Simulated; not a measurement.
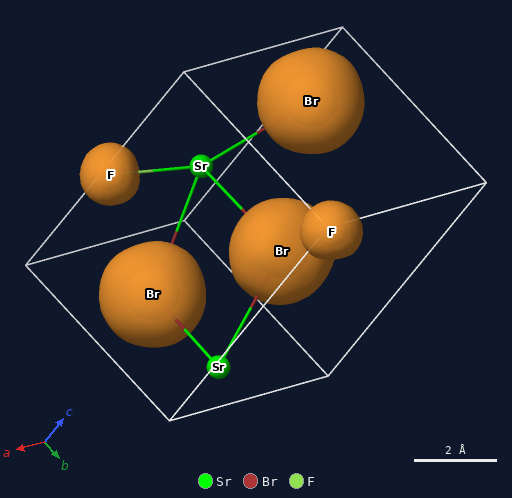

Figure. SrBrF. Isosurface of the ELF at 0.75 (orange), seen at an oblique angle. Core shells and regions of very low density are left out. Sticks mark near contacts.

Space group Pc; a structure from a database of computed crystals, not necessarily the ambient phase; changed on purpose from its base cell (strained and moved within a subgroup); not relaxed (largest force 1.7 eV/Å).

Computed with DFT PBE, scalar-relativistic, plane waves, PAW.

In a PAW calculation such maps are meaningful between the atoms, not at the nuclei.

Identify the bonds, lone pairs and shells in this picture.

At this value the surface marks out two regions wrapped around Br (the valence shell of each) and two regions wrapped around F (the valence shell of each), counted in one cell of 6 atoms. Regions shared between cells count once. Profiles from the grid: Sr–F (2.25 Å): the ELF peaks at about 0.80 in the valence shell of F, 0.6 Å from its nucleus, and drops to about 0.10 between the two atoms (a largely ionic contact). Sr–Br (3.06 Å): the ELF is about 0.20 at the midpoint and 0.10 at its lowest between the atoms (a closed-shell, largely ionic contact).

Cost: the PBE single point behind this (6 atoms in its input) took 16 s (wall time) on one thread (processor not recorded). Launch command: `dft run input.yaml --threads 1 --pin off --max-ram 1331MiB --backend cpu --events-out ev --progress --plain --runs-dir out`. The program was a development build.
